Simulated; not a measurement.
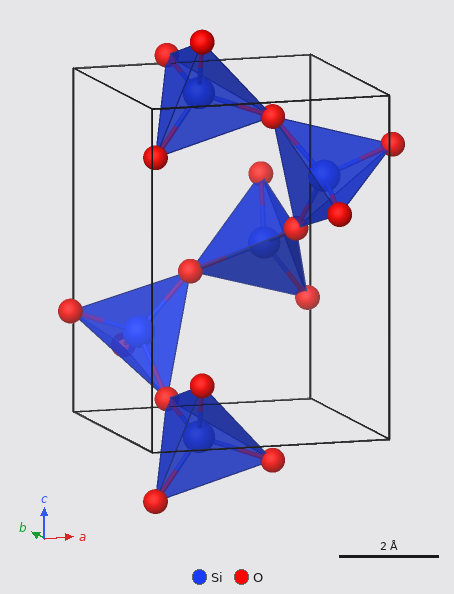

A polyhedral picture of a crystal structure, seen slightly off an axis. The box is the conventional unit cell; atoms on or close to its faces, edges and corners are drawn wherever they repeat. Some neighbours outside the box are added.

SiO2, space group P4_12_12 (No. 92), a = 5.084 Å, b = 5.084 Å, c = 7.101 Å, α = 90.00°, β = 90.00°, γ = 90.00°. The model was built from a measured structure from the Crystallography Open Database. Earlier steps of the study, as a rule a relaxation of our own, may have changed the cell and positions, so they can lie some per cent off the listed ones. An electronic-structure calculation with the program was run on it.

This one geometry was computed with an electronic-structure code (DFT, plane waves, PAW) at three levels of theory: PBE, PBEsol and r2SCAN.

> Which level gives the highest pressure at this volume, and what does that say about its equilibrium volume?

Highest: PBE (0.0 GPa), which points to the largest equilibrium volume. Lowest, with the smallest volume: r2SCAN (-4.3 GPa). Levels within 0.5 GPa of each other can't be told apart.

> How does the band gap change with the level of theory?

PBEsol: a gap of 5.48 eV, direct; PBE: a gap of 5.51 eV, direct; r2SCAN: a gap of 6.14 eV, direct.

> Collect the results in a table.

| level | cutoff (eV) | k-mesh of the run's cell | gap (eV) | pressure (GPa) |
| --- | --- | --- | --- | --- |
| PBE | 420 | 6×6×4 | 5.51 | 0.0 |
| PBEsol | 420 | 6×6×4 | 5.48 | -2.1 |
| r2SCAN | 500 | 6×6×4 | 6.14 | -4.3 |

Gaps are taken on the k-mesh, the band path or extra points of each run.

Wall time of the runs with 12 atoms in the input: PBE single point, 39 s; PBEsol single point, 40 s; r2SCAN single point, 57 s. They ran on 4 threads of Intel Xeon at 2.7 GHz. Launch command: `dft run input.yaml --threads 4 --pin off --max-ram 10240MiB --backend cpu --events-out ev --progress --plain --runs-dir out`. This isn't a like-for-like benchmark. The hosts were shared with other jobs. The program was a development build.
